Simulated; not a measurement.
**Li: molecular dynamics (part 1 of 4)**

- system: Li (P6₃/mmc, 18 atoms in the cell)
- method: DFT PBE+D3(BJ), scalar-relativistic, plane waves, PAW, no spin polarisation

The structure derives from an entry of the Crystallography Open Database. Some settings of this run were made unusual or wrong on purpose. Figures and captions count atoms from 1; the log counts them from 0 in places.

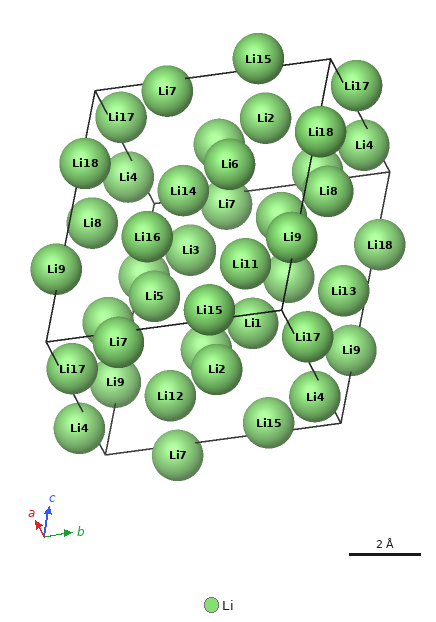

**Figure 1.** The starting structure (spheres-only view of the cell of the calculation, seen at an oblique angle; atoms are numbered from 1 in the order of the input).

The input
```yaml
crystal:
  lattice:
    - [0.0, 5.4063156275, 5.1099203901]
    - [-4.6820066743, -2.7031578137, 5.1099203901]
    - [4.6820066743, -2.7031578137, 5.1099203901]
  atoms:
    - { symbol: Li, position: [0.3055555556, 0.6388888889, 0.3055555556] }
    - { symbol: Li, position: [0.6388888889, 0.6388888889, 0.9722222222] }
    - { symbol: Li, position: [0.3055555556, 0.3055555556, 0.6388888889] }
    - { symbol: Li, position: [0.3055555556, 0.9722222222, 0.9722222222] }
    - { symbol: Li, position: [0.6388888889, 0.3055555556, 0.3055555556] }
    - { symbol: Li, position: [0.9722222222, 0.6388888889, 0.6388888889] }
    - { symbol: Li, position: [0.9722222222, 0.3055555556, 0.9722222222] }
    - { symbol: Li, position: [0.6388888889, 0.9722222222, 0.6388888889] }
    - { symbol: Li, position: [0.9722222222, 0.9722222222, 0.3055555556] }
    - { symbol: Li, position: [0.3611111111, 0.6944444444, 0.6944444444] }
    - { symbol: Li, position: [0.6944444444, 0.6944444444, 0.3611111111] }
    - { symbol: Li, position: [0.3611111111, 0.3611111111, 0.0277777778] }
    - { symbol: Li, position: [0.3611111111, 0.0277777778, 0.3611111111] }
    - { symbol: Li, position: [0.6944444444, 0.3611111111, 0.6944444444] }
    - { symbol: Li, position: [0.0277777778, 0.6944444444, 0.0277777778] }
    - { symbol: Li, position: [0.0277777778, 0.3611111111, 0.3611111111] }
    - { symbol: Li, position: [0.6944444444, 0.0277777778, 0.0277777778] }
    - { symbol: Li, position: [0.0277777778, 0.0277777778, 0.6944444444] }
basis:
  ecutwfc: 420
kpoints:
  mp_grid: { grid: [3, 3, 3], shift: [0.0, 0.0, 0.0] }
hamiltonian:
  xc: pbe
  dispersion: d3bj
scf:
  occupations: { method: fermi_dirac, width: 0.05 }
  lower_state_search: "off"
  convergence: { dr2_threshold: 1.0e-07 }
output:
  forces: true
  stress: true
md:
  timestep: 6.0
  n_steps: 30
  ensemble: nvt_langevin
  temperature: 450.0
  initial_velocities: maxwell_boltzmann
  seed: 87928
  friction: 0.005
```

Launch command:
```bash
dft run input.yaml --threads 4 --pin off --max-ram 5120MiB --backend cpu --events-out ev --progress --plain --runs-dir out
```

Output
```
Warning: md: disabling space-group detection — thermal motion breaks the input geometry's symmetry, so no spatial operation reduces the k-mesh or symmetrises the density; time reversal is kept, so that k and −k are solved as one point where they differ and the mesh holds both, and exact exchange and, on two spinor components, a DFT+U term hold to it where the run has them: on two components no moment then forms, and a state that bears one, which a typed moment (crystal.atoms[].spin; refused beside efield: under a hybrid functional) reaches, can lie lower, under hf by electronvolts; crystal.symmetry.detect: false (a key that needs symmetry detection or time reversal refuses this as the deck is read) with time_reversal: false beside it drops time reversal too
Warning: output.stress: scf.convergence.dr2_threshold = 1e-7 eV (the SCF's general default) is looser than the 1.8e-9 eV advised for a printed stress (1e-10 eV for each atom of the cell: 18). What an SCF threshold leaves in a stress goes as its square root, and in the free energy as the threshold itself, and one threshold admits the most on a small cell: of the crystals measured, under no hybrid functional and no lock of the moments, on runs that ended without the residual-converged pass, on stresses that held no estimate of that error, the worst erred by over 100 MPa in a component at 1e-7 eV an atom and by under 5 at 1e-10. Set scf.convergence.dr2_threshold to 1.8e-9 eV or tighter. The threshold is an SCF's pass mark: one that does not reach it within its budget of iterations ends unconverged, or closes short of it on a stop that the run arms, and scf.convergence.dr2_threshold's page says what that costs each kind of run
Engine: dft, x86_64-unknown-linux-gnu
Pseudopotentials: kind: paw
Pseudopotential: Li, paw, valence charge 3, recommended cutoff 420 eV (normal), Li.paw
Functional definition: PBE
  parameter kappa = 0.804
  parameter beta = 0.06672455060314922
  exchange = pbe_x(kappa = kappa, mu = beta*pi^2/3)
  correlation = pbe_c(beta = beta)
Crystal: 18 atoms, lattice volume = 388.033 Å³
Basis set: ecut = 420 eV, 7589 PW (Γ), exchange–correlation on 100×100×100 points (8 copies of the dense FFT grid, shifted against one another)
Bands: 45, of which v1, the nominal top of the filled ones, is band 27 counted from 1 (26 counted from 0)
Symmetry: 1 space group operations
k-points: 14 of 27 (time reversal used)
Non-local potential: Li, projectors of the file, l = 0: 3, l = 1: 2, l = 2: 1
PAW form: soft (Blöchl's): semilocal exchange-correlation on the pseudo side does not see the compensation charge
PAW one-centre angular grid: Li, 110 points (default); XC on 64 Gauss nodes
Initial density: superposition of atomic densities (neutral atoms: chi_scale 0, normalization atom), corrected by the library's trained network
Initial wavefunctions: pseudopotential atomic-orbital guess
Functional: x = pbe(κ = 0.804, μ = 0.2195149727645171), c = pbe(β = 0.06672455060314922)
SCF iter   1: F=—  HF=-3687.236064 eV  |F-HF|=—  |Δ(HF+E_count)|=         —  Δρ=3.97e-4  dr2=7.90e-4  ethr=1.77e-3  ⟨swp⟩=10.4  Hψ=3475  notcnv=0  defer=15
preconditioner: auto → Kerker (q_TF=auto, 1.964 Å⁻¹)  [metal: Δε(μ)=0.051 eV  Ē_g=3.818 eV  σ=0.050 eV  W_gap=0.24  n_scr=50 (ndim 8)  ℏωp=8.0 eV  f_vac=0.000  D(μ)=10.10/eV (n_scr^D=62)]
SCF iter   2: F=—  HF=-3687.236097 eV  |F-HF|=—  |Δ(HF+E_count)|=   3.30e-5  Δρ=2.83e-4  dr2=4.78e-4  ethr=1.46e-6  ⟨swp⟩=2.7  Hψ=1107  notcnv=0  defer=30
SCF iter   3: F=—  HF=-3687.236239 eV  |F-HF|=—  |Δ(HF+E_count)|=   1.42e-4  Δρ=6.35e-5  dr2=2.05e-5  ethr=8.85e-7  ⟨swp⟩=1.5  Hψ=634  notcnv=0  defer=30
SCF iter   4: F=—  HF=-3687.236266 eV  |F-HF|=—  |Δ(HF+E_count)|=   2.68e-5  Δρ=3.08e-5  dr2=8.78e-6  ethr=3.80e-8  ⟨swp⟩=2.0  Hψ=714  notcnv=0  defer=30
SCF iter   5: F=—  HF=-3687.236264 eV  |F-HF|=—  |Δ(HF+E_count)|=   2.13e-6  Δρ=1.28e-5  dr2=2.16e-6  ethr=1.63e-8  ⟨swp⟩=1.0  Hψ=581  notcnv=0  defer=30
SCF iter   6: F=—  HF=-3687.236263 eV  |F-HF|=—  |Δ(HF+E_count)|=   4.68e-7  Δρ=3.81e-6  dr2=2.20e-7  ethr=4.00e-9  ⟨swp⟩=1.4  Hψ=590  notcnv=0  defer=30
SCF iter   7: F=-3687.236263 eV  HF=-3687.236263 eV  |F-HF|=9.94e-9  |Δ(HF+E_count)|=   4.71e-8  Δρ=1.14e-6  dr2=1.68e-8  ethr=1.85e-10  ⟨swp⟩=3.1  Hψ=1479  notcnv=0
SCF 1 converged in 7 iterations: F = -3687.236263 eV  dr2 = 1.68e-8
  greatest PAW one-centre occupation: 1.000 electrons in one spin orbital (limit 2), on the Li atom at site 1 (counted from 0), in its partial waves of l = 0
md step     0: t =     0.00 fs  T =   425.0 K  F+E_penalty+E_count = -3687.23626304 eV  E_kin = 0.988839 eV  P_inst = -1.7381 GPa  (7 SCF iters)
Initial density: handed on by an earlier stage of this run
Initial wavefunctions: those handed on with the density
iter 1 solved again at ethr=1.13e-4 eV; its pass at ethr=3.10e-3 eV (dr2=6.08e-2 eV) is discarded
SCF iter   1: F=—  HF=-3687.189612 eV  |F-HF|=—  |Δ(HF+E_count)|=         —  Δρ=1.65e-3  dr2=6.17e-2  ethr=1.13e-4  ⟨swp⟩=7.4  Hψ=3263  notcnv=0  defer=6
preconditioner: auto → Kerker (q_TF=auto, 1.964 Å⁻¹)  [metal: Δε(μ)=0.006 eV  Ē_g=3.801 eV  σ=0.050 eV  W_gap=0.03  n_scr=50 (ndim 8)  ℏωp=8.0 eV  f_vac=0.000  D(μ)=9.82/eV (n_scr^D=62)]
SCF iter   2: F=—  HF=-3687.180542 eV  |F-HF|=—  |Δ(HF+E_count)|=   9.07e-3  Δρ=1.07e-3  dr2=2.60e-2  ethr=1.13e-4  ⟨swp⟩=2.3  Hψ=680  notcnv=0  defer=5
SCF iter   3: F=—  HF=-3687.174280 eV  |F-HF|=—  |Δ(HF+E_count)|=   6.26e-3  Δρ=7.83e-5  dr2=4.75e-5  ethr=4.81e-5  ⟨swp⟩=1.7  Hψ=692  notcnv=0  defer=5
SCF iter   4: F=—  HF=-3687.174328 eV  |F-HF|=—  |Δ(HF+E_count)|=   4.83e-5  Δρ=2.97e-5  dr2=8.10e-6  ethr=8.80e-8  ⟨swp⟩=2.0  Hψ=779  notcnv=0  defer=5
SCF iter   5: F=—  HF=-3687.174327 eV  |F-HF|=—  |Δ(HF+E_count)|=   1.10e-6  Δρ=4.21e-6  dr2=1.06e-7  ethr=1.50e-8  ⟨swp⟩=1.0  Hψ=597  notcnv=0  defer=5
SCF iter   6: F=-3687.174327 eV  HF=-3687.174327 eV  |F-HF|=2.00e-9  |Δ(HF+E_count)|=   1.23e-8  Δρ=8.82e-7  dr2=7.08e-9  ethr=1.85e-10  ⟨swp⟩=3.7  Hψ=1508  notcnv=0
SCF 2 converged in 6 iterations: F = -3687.174327 eV  dr2 = 7.08e-9
  greatest PAW one-centre occupation: 1.000 electrons in one spin orbital (limit 2), on the Li atom at site 17 (counted from 0), in its partial waves of l = 0
md step     1: t =     6.00 fs  T =   380.8 K  F+E_penalty+E_count = -3687.17432738 eV  E_kin = 0.885902 eV  P_inst = -1.7324 GPa  (6 SCF iters, 3 dispersion substeps)
[... from here on the SCF iterations and repeated set-up lines of each step are left out, up to the last step ...]
SCF 3 converged in 6 iterations: F = -3687.010375 eV  dr2 = 7.70e-9
md step     2: t =    12.00 fs  T =   313.5 K  F+E_penalty+E_count = -3687.01037523 eV  E_kin = 0.729528 eV  P_inst = -1.6865 GPa  (6 SCF iters, 3 dispersion substeps)
SCF 4 converged in 6 iterations: F = -3686.793867 eV  dr2 = 8.16e-9
md step     3: t =    18.00 fs  T =   246.3 K  F+E_penalty+E_count = -3686.79386735 eV  E_kin = 0.573021 eV  P_inst = -1.6160 GPa  (6 SCF iters, 3 dispersion substeps)
SCF 5 converged in 6 iterations: F = -3686.586127 eV  dr2 = 7.16e-9
md step     4: t =    24.00 fs  T =   163.1 K  F+E_penalty+E_count = -3686.58612703 eV  E_kin = 0.379440 eV  P_inst = -1.5642 GPa  (6 SCF iters, 3 dispersion substeps)
SCF 6 converged in 5 iterations: F = -3686.461770 eV  dr2 = 1.69e-8
md step     5: t =    30.00 fs  T =   105.7 K  F+E_penalty+E_count = -3686.46176957 eV  E_kin = 0.246005 eV  P_inst = -1.5468 GPa  (5 SCF iters, 3 dispersion substeps)
SCF 7 converged in 5 iterations: F = -3686.461866 eV  dr2 = 3.54e-8
md step     6: t =    36.00 fs  T =   128.2 K  F+E_penalty+E_count = -3686.46186574 eV  E_kin = 0.298286 eV  P_inst = -1.5539 GPa  (5 SCF iters, 3 dispersion substeps)
SCF 8 converged in 5 iterations: F = -3686.543447 eV  dr2 = 2.54e-8
md step     7: t =    42.00 fs  T =   197.3 K  F+E_penalty+E_count = -3686.54344692 eV  E_kin = 0.459167 eV  P_inst = -1.5785 GPa  (5 SCF iters, 3 dispersion substeps)
SCF 9 converged in 5 iterations: F = -3686.628482 eV  dr2 = 2.97e-8
md step     8: t =    48.00 fs  T =   253.2 K  F+E_penalty+E_count = -3686.62848193 eV  E_kin = 0.589114 eV  P_inst = -1.6075 GPa  (5 SCF iters, 3 dispersion substeps)
SCF 10 converged in 5 iterations: F = -3686.675241 eV  dr2 = 2.32e-8
md step     9: t =    54.00 fs  T =   288.0 K  F+E_penalty+E_count = -3686.67524142 eV  E_kin = 0.670089 eV  P_inst = -1.6185 GPa  (5 SCF iters, 3 dispersion substeps)
SCF 11 converged in 6 iterations: F = -3686.681470 eV  dr2 = 1.02e-8
md step    10: t =    60.00 fs  T =   319.8 K  F+E_penalty+E_count = -3686.68146981 eV  E_kin = 0.744001 eV  P_inst = -1.6012 GPa  (6 SCF iters, 3 dispersion substeps)
SCF 12 converged in 5 iterations: F = -3686.659368 eV  dr2 = 2.48e-8
md step    11: t =    66.00 fs  T =   311.0 K  F+E_penalty+E_count = -3686.65936788 eV  E_kin = 0.723660 eV  P_inst = -1.5896 GPa  (5 SCF iters, 3 dispersion substeps)
SCF 13 converged in 5 iterations: F = -3686.629637 eV  dr2 = 5.90e-8
md step    12: t =    72.00 fs  T =   279.6 K  F+E_penalty+E_count = -3686.62963712 eV  E_kin = 0.650648 eV  P_inst = -1.5828 GPa  (5 SCF iters, 3 dispersion substeps)
SCF 14 converged in 5 iterations: F = -3686.600804 eV  dr2 = 3.67e-8
md step    13: t =    78.00 fs  T =   269.3 K  F+E_penalty+E_count = -3686.60080426 eV  E_kin = 0.626540 eV  P_inst = -1.5599 GPa  (5 SCF iters, 3 dispersion substeps)
SCF 15 converged in 5 iterations: F = -3686.561124 eV  dr2 = 3.64e-8
md step    14: t =    84.00 fs  T =   263.9 K  F+E_penalty+E_count = -3686.56112447 eV  E_kin = 0.614009 eV  P_inst = -1.5339 GPa  (5 SCF iters, 3 dispersion substeps)
SCF 16 converged in 5 iterations: F = -3686.509454 eV  dr2 = 3.37e-8
md step    15: t =    90.00 fs  T =   260.9 K  F+E_penalty+E_count = -3686.50945371 eV  E_kin = 0.606965 eV  P_inst = -1.5068 GPa  (5 SCF iters, 3 dispersion substeps)
SCF 17 converged in 5 iterations: F = -3686.469006 eV  dr2 = 2.77e-8
md step    16: t =    96.00 fs  T =   274.5 K  F+E_penalty+E_count = -3686.46900577 eV  E_kin = 0.638602 eV  P_inst = -1.4795 GPa  (5 SCF iters, 3 dispersion substeps)
SCF 18 converged in 5 iterations: F = -3686.450252 eV  dr2 = 3.18e-8
md step    17: t =   102.00 fs  T =   259.3 K  F+E_penalty+E_count = -3686.45025232 eV  E_kin = 0.603227 eV  P_inst = -1.4824 GPa  (5 SCF iters, 3 dispersion substeps)
SCF 19 converged in 5 iterations: F = -3686.472226 eV  dr2 = 4.27e-8
md step    18: t =   108.00 fs  T =   256.0 K  F+E_penalty+E_count = -3686.47222636 eV  E_kin = 0.595682 eV  P_inst = -1.4975 GPa  (5 SCF iters, 3 dispersion substeps)
SCF 20 converged in 5 iterations: F = -3686.516492 eV  dr2 = 4.44e-8
md step    19: t =   114.00 fs  T =   261.2 K  F+E_penalty+E_count = -3686.51649184 eV  E_kin = 0.607659 eV  P_inst = -1.5197 GPa  (5 SCF iters, 3 dispersion substeps)
SCF 21 converged in 6 iterations: F = -3686.541893 eV  dr2 = 1.41e-8
md step    20: t =   120.00 fs  T =   297.3 K  F+E_penalty+E_count = -3686.54189260 eV  E_kin = 0.691748 eV  P_inst = -1.5106 GPa  (6 SCF iters, 3 dispersion substeps)
SCF 22 converged in 5 iterations: F = -3686.527867 eV  dr2 = 2.13e-8
md step    21: t =   126.00 fs  T =   327.8 K  F+E_penalty+E_count = -3686.52786719 eV  E_kin = 0.762588 eV  P_inst = -1.4821 GPa  (5 SCF iters, 3 dispersion substeps)
SCF 23 converged in 5 iterations: F = -3686.478853 eV  dr2 = 5.90e-8
md step    22: t =   132.00 fs  T =   281.1 K  F+E_penalty+E_count = -3686.47885251 eV  E_kin = 0.654005 eV  P_inst = -1.4861 GPa  (5 SCF iters, 3 dispersion substeps)
SCF 24 converged in 5 iterations: F = -3686.461676 eV  dr2 = 4.68e-8
md step    23: t =   138.00 fs  T =   266.1 K  F+E_penalty+E_count = -3686.46167638 eV  E_kin = 0.619015 eV  P_inst = -1.4846 GPa  (5 SCF iters, 3 dispersion substeps)
SCF 25 converged in 5 iterations: F = -3686.509071 eV  dr2 = 5.93e-8
md step    24: t =   144.00 fs  T =   305.1 K  F+E_penalty+E_count = -3686.50907111 eV  E_kin = 0.709959 eV  P_inst = -1.4754 GPa  (5 SCF iters, 3 dispersion substeps)
SCF 26 converged in 5 iterations: F = -3686.574053 eV  dr2 = 2.60e-8
md step    25: t =   150.00 fs  T =   306.8 K  F+E_penalty+E_count = -3686.57405269 eV  E_kin = 0.713922 eV  P_inst = -1.4987 GPa  (5 SCF iters, 3 dispersion substeps)
SCF 27 converged in 5 iterations: F = -3686.625975 eV  dr2 = 5.17e-8
md step    26: t =   156.00 fs  T =   296.5 K  F+E_penalty+E_count = -3686.62597469 eV  E_kin = 0.689889 eV  P_inst = -1.5282 GPa  (5 SCF iters, 3 dispersion substeps)
SCF 28 converged in 5 iterations: F = -3686.673571 eV  dr2 = 4.08e-8
md step    27: t =   162.00 fs  T =   323.4 K  F+E_penalty+E_count = -3686.67357091 eV  E_kin = 0.752487 eV  P_inst = -1.5357 GPa  (5 SCF iters, 3 dispersion substeps)
SCF 29 converged in 5 iterations: F = -3686.693299 eV  dr2 = 6.52e-8
md step    28: t =   168.00 fs  T =   345.5 K  F+E_penalty+E_count = -3686.69329884 eV  E_kin = 0.803777 eV  P_inst = -1.5289 GPa  (5 SCF iters, 3 dispersion substeps)
SCF 30 converged in 5 iterations: F = -3686.679546 eV  dr2 = 7.18e-8
md step    29: t =   174.00 fs  T =   347.7 K  F+E_penalty+E_count = -3686.67954632 eV  E_kin = 0.809064 eV  P_inst = -1.5106 GPa  (5 SCF iters, 3 dispersion substeps)
iter 1 solved again at ethr=1.77e-4 eV; its pass at ethr=3.10e-3 eV (dr2=9.57e-2 eV) is discarded
SCF iter   1: F=—  HF=-3686.666680 eV  |F-HF|=—  |Δ(HF+E_count)|=         —  Δρ=1.90e-3  dr2=9.70e-2  ethr=1.77e-4  ⟨swp⟩=4.9  Hψ=2860  notcnv=0  defer=7
preconditioner: auto → Kerker (q_TF=auto, 1.964 Å⁻¹)  [metal: Δε(μ)=0.022 eV  Ē_g=3.783 eV  σ=0.050 eV  W_gap=0.11  n_scr=50 (ndim 8)  ℏωp=8.0 eV  f_vac=0.000  D(μ)=9.87/eV (n_scr^D=62)]
SCF iter   2: F=—  HF=-3686.653135 eV  |F-HF|=—  |Δ(HF+E_count)|=   1.35e-2  Δρ=1.23e-3  dr2=4.04e-2  ethr=1.77e-4  ⟨swp⟩=2.2  Hψ=655  notcnv=0  defer=2
SCF iter   3: F=—  HF=-3686.643858 eV  |F-HF|=—  |Δ(HF+E_count)|=   9.28e-3  Δρ=1.04e-4  dr2=1.33e-4  ethr=7.47e-5  ⟨swp⟩=1.8  Hψ=691  notcnv=0  defer=1
SCF iter   4: F=—  HF=-3686.643855 eV  |F-HF|=—  |Δ(HF+E_count)|=   2.34e-6  Δρ=3.17e-5  dr2=1.17e-5  ethr=2.46e-7  ⟨swp⟩=2.0  Hψ=762  notcnv=0  defer=1
SCF iter   5: F=—  HF=-3686.643851 eV  |F-HF|=—  |Δ(HF+E_count)|=   4.71e-6  Δρ=5.65e-6  dr2=2.89e-7  ethr=2.17e-8  ⟨swp⟩=2.0  Hψ=744  notcnv=0  defer=1
SCF iter   6: F=-3686.643851 eV  HF=-3686.643851 eV  |F-HF|=6.35e-9  |Δ(HF+E_count)|=   2.86e-8  Δρ=1.29e-6  dr2=1.77e-8  ethr=1.85e-10  ⟨swp⟩=3.9  Hψ=1531  notcnv=0
SCF 31 converged in 6 iterations: F = -3686.643851 eV  dr2 = 1.77e-8
md step    30: t =   180.00 fs  T =   361.6 K  F+E_penalty+E_count = -3686.64385069 eV  E_kin = 0.841302 eV  P_inst = -1.4691 GPa  (6 SCF iters, 3 dispersion substeps)
```

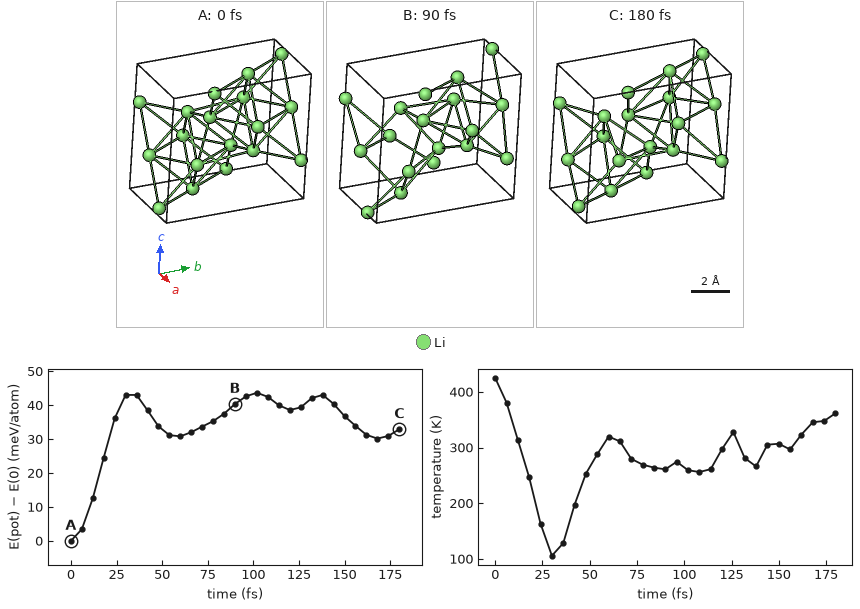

**Figure 2.** Frames of the molecular dynamics (ball-and-stick, simulation cell, seen slightly off an axis) above the curves, on which the letters mark them. The trajectory kept here has 31 frames over 180 fs. The temperature starts at 425 K, ranges from 106 to 425 K and averages 298 K over the second half. The potential energy ends 32.9 meV/atom above its first value. With the common drift removed, the root-mean-square displacement is 0.26 Å, and Li3 has moved furthest (0.43 Å).

```
SCF converged after 6 iterations
Free energy (F): -3686.643851 eV
Harris-Foulkes:  -3686.643851 eV  (|F-HF|=6.35e-9)
Internal energy: -3686.561766 eV  (E = F + TS)
E sigma→0 (E₀):  -3686.602808 eV
Entropy (-TS):   -0.082085 eV (-4.560 meV/atom)
Fermi energy:    0.936201 eV
--- Per-component energies (eV) ---
  E_band       = -1658.451438
  E_kinetic    = 378.877399
  E_local      = -2432.904398  (includes V_loc(G=0)·N_el)
  E_nonlocal   = -598.726288
  E_hartree    = 726.509068
  E_xc         = -179.681008
  E_vxc        = -231.249797  (∫ρ·V_xc dr)
  E_paw        = -378.105532  (= ΣΔE_a)
  E_vpaw       = -227.466699  (= ΣTr[D̂ρ^β])
  E_aug_tail   = 0.000260  (compensation charges beyond the density's cutoff)
  E_ewald      = -1199.668624
  E_disp       = -2.862641  (pairwise vdW)
  E_smearing   = -0.082085  (= −TS)
  E_closure    = 0.000000  (closes the sum)
  Σ components = -3686.643851   (vs F -3686.643851, Δ=0.00e0)
--- Forces (eV/Å), atoms counted from 1 ---
  atom   1  Li    -0.01460547    -0.29496122    -0.16034467
  atom   2  Li     0.04562740     0.07668985    -0.18018186
  atom   3  Li     0.08058229    -0.08111971     0.34629342
  atom   4  Li    -0.12696766    -0.06251360    -0.44228890
  atom   5  Li    -0.02582486     0.13682731    -0.38426464
  atom   6  Li     0.01016542     0.25555137    -0.07138629
  atom   7  Li    -0.27899520     0.05165759     0.24875973
  atom   8  Li    -0.05108966     0.10849813    -0.11316848
  atom   9  Li     0.20510939    -0.02880485    -0.11065428
  atom  10  Li     0.04902901     0.00527382    -0.31517555
  atom  11  Li    -0.04921401     0.00916938     0.25815611
  atom  12  Li    -0.02788522    -0.03044075     0.11770789
  atom  13  Li     0.18189974    -0.05925424     0.48836977
  atom  14  Li    -0.12793692     0.00912093     0.17449125
  atom  15  Li     0.07619612    -0.14005200     0.16620332
  atom  16  Li    -0.01184933     0.06731265     0.09380301
  atom  17  Li     0.05160765     0.06937684     0.02997437
  atom  18  Li     0.01414647    -0.09233512    -0.14629180
  max |Σ_I F_I| component: 4.82e-6 eV/Å
--- Stress (GPa, compression-positive) ---
       -1.916539      -0.167661      -0.089502
       -0.167661      -2.048146       0.075610
       -0.089502       0.075610      -1.137464
  P = ⅓ Tr σ = -1.7007 GPa (-17.007 kbar)
--- MD trajectory: 30 steps, t = 0.0 → 180.0 fs ---
  final state: T = 361.6 K   F+E_penalty+E_count = -3686.64385069 eV   E_kin = 0.841302 eV
```

File md.tsv
```
# step	time_fs	lagrangian_ev	e_kin_ev	conserved_ev	temperature_k	n_scf	instantaneous_pressure_gpa	pulay_correction_pressure_gpa	volume_ang3	basis_selection	selection_volumetric_strain	selection_max_deviatoric_strain	pulay_correction_read	pulay_correction_kernel_widenings	a_ang	b_ang	c_ang	alpha_deg	beta_deg	gamma_deg	quantum_kinetic_energy_ev	gyration_radius_ang	target_temperature_k	e_deformation_potential
0	0.000000	-3.6872362630e3	9.8883899183e-1	nan	425.0000	7	-1.7380504614e0	7.6920236505e-4	nan	nan	nan	nan	nan	nan	nan	nan	nan	nan	nan	nan	nan	nan	nan	0.0000000000e0
1	6.000000	-3.6871743274e3	8.8590216562e-1	nan	380.7581	6	-1.7324375926e0	7.9956111568e-4	nan	nan	nan	nan	nan	nan	nan	nan	nan	nan	nan	nan	nan	nan	nan	0.0000000000e0
2	12.000000	-3.6870103752e3	7.2952808243e-1	nan	313.5490	6	-1.6864841506e0	8.6126426008e-4	nan	nan	nan	nan	nan	nan	nan	nan	nan	nan	nan	nan	nan	nan	nan	0.0000000000e0
```

The PBE+D3(BJ) dynamics run behind this (18 atoms in its input) needed 69 s of wall time on 4 threads (processor not recorded). The program was a development build.
